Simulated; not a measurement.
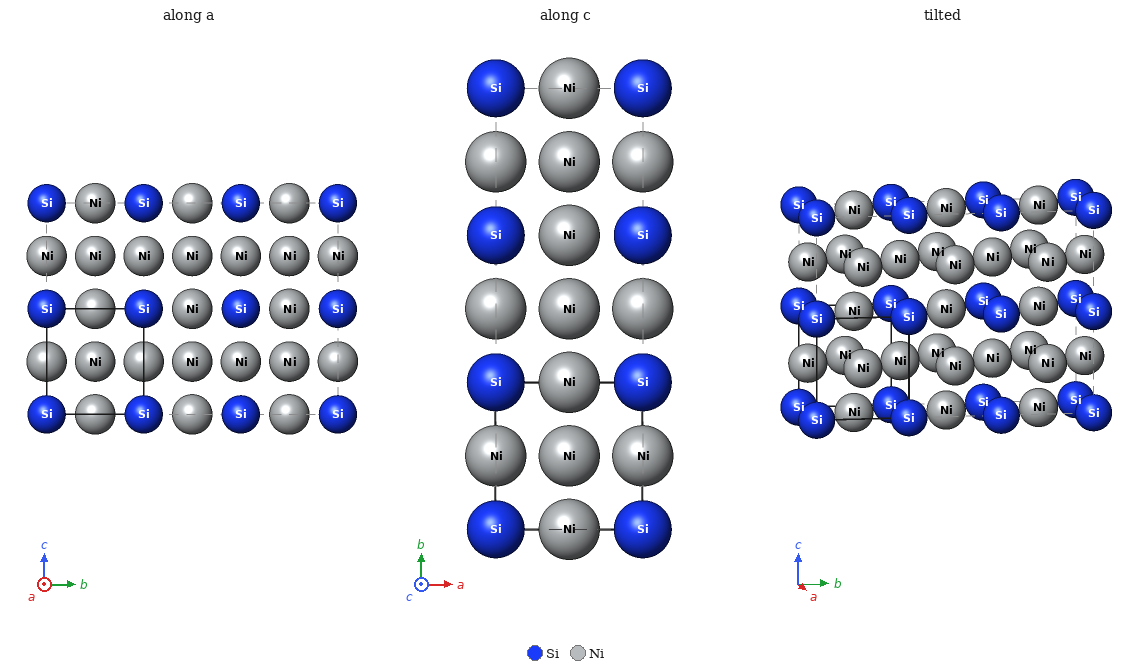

Structure drawing (spheres-only), viewed along the a axis, along the c axis and slightly off an axis. The conventional unit cell (solid box) is repeated to 1×3×2 cells.

In words:

Its composition is SiNi3. The atoms follow space group P4/mmm (No. 123); the Bravais lattice is primitive tetragonal. In the cell are 1 Si, 3 Ni, which makes 1 formula unit. Si sits among twelve Ni in a cuboctahedral arrangement. The neighbours of Ni are eight Ni and four Si in a cuboctahedral arrangement.

It derives from a structure as deposited in the Crystallography Open Database. The cell was then strained or its atoms displaced on purpose. It went into a calculation with the program.

At this level of theory the run's own cell isn't at rest (stretched, at -16 GPa), so its distances can differ from those at equilibrium, the more so the softer the solid.

Timing: the PBEsol single point behind this (4 atoms in its input) took 21 s of wall time on one thread of Intel Xeon Platinum 8259CL (Skylake/Cascade Lake), with a peak memory of 0.63 GiB. The host was shared, and the program was a development build.
